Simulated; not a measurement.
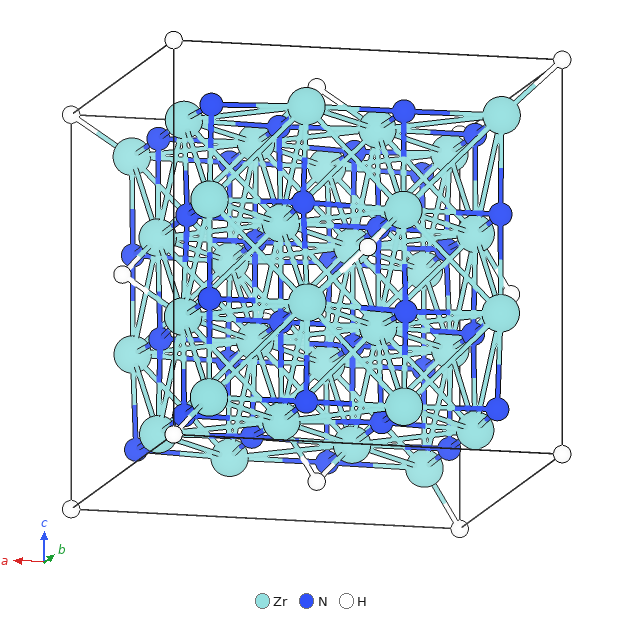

Crystal structure, ball-and-stick style, seen from a general direction. Lines trace the edges of the conventional unit cell.

What is this?

Chemical formula Zr8HN8. It is face-centred cubic, space group F-43m (No. 216). There are 68 atoms in the cell: 32 Zr, 4 H, 32 N. The coordination, counted out to bonding distance, is Zr 18 to 19 (mean 18.5), H 4 and N 6.

The cell started as a structure listed in the Materials Project, repeated into a supercell with a point defect put in. Later steps of the study changed the cell or its atoms. The program was used for an electronic-structure calculation on it.

The PBE path search behind this (17 atoms in its input) took 14 min on 4 threads of Arm Neoverse N1, with a peak memory of 2.8 GiB. The host was shared with other jobs. The program was a development build.
